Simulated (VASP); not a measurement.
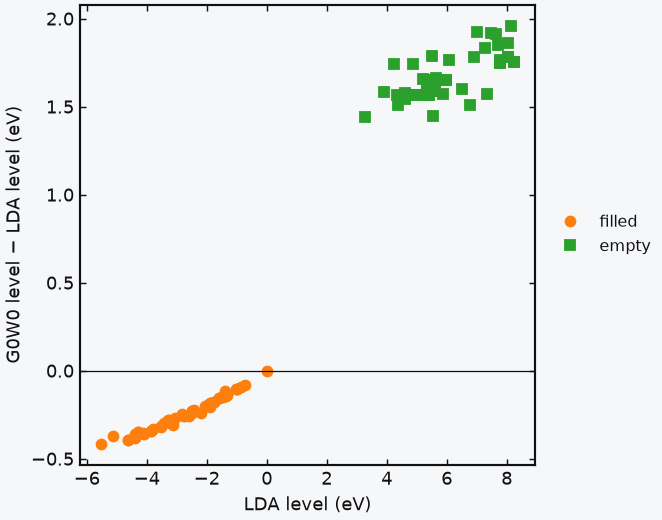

Change of each level from LDA to G0W0 against its LDA energy, both sets counted from their own valence top.

System: AlN, space group P6_3/mmc (No. 194), 4 atoms in the cell; a = 3.312 Å, c = 4.188 Å (hexagonal axes). Starting point: LDA, VASP PAW LDA potentials, release 64 (Al_GW, N_GW), no spin polarisation, no spin-orbit coupling, 5×5×4 k mesh, 500 eV cutoff, Gaussian smearing of 0.01 eV (VASP 6.6.1). Many-body step: G0W0 with cutoff of the response function 150 eV, frequency points 64, empty bands 245 and GW iterations 1.

**By how much does the gap open?**

Over the k points that were corrected, the smallest gap goes from 3.28 eV in LDA (direct at Γ) to 4.72 eV in G0W0 (direct at Γ), a change of +1.44 eV (+44 %).

**What are the quasiparticle weights at the band edges?**

The quasiparticle weight (renormalisation factor) lies between 0.78 and 0.82 for the top filled and first empty levels.

**Is the valence band stretched or squeezed?**

Down to 5.5 eV under the top, the filled levels drop by about 0.08 eV more for each eV of depth, so the valence band is stretched by about 8 %.

| k point | LDA direct gap (eV) | G0W0 direct gap (eV) |
| --- | --- | --- |
| Γ | 3.28 | 4.72 |
| (0.20, 0.00, 0.00) | 5.34 | 7.00 |
| A | 8.05 | 9.93 |

The k mesh is coarse (spacing up to 0.44 Å⁻¹), so the values aren't converged. Bands, screening cutoff and mesh are small and nothing is extrapolated, so the quasiparticle values aren't converged. The usual form of AlN is wurtzite.

The VASP run behind this (4 atoms in its input) took 20 min of wall time on one MPI rank of Intel Xeon Platinum 8259CL (Skylake/Cascade Lake). The command was `mpirun -np 1 vasp_std > vasp.out`. The host was shared, so the time is rough.
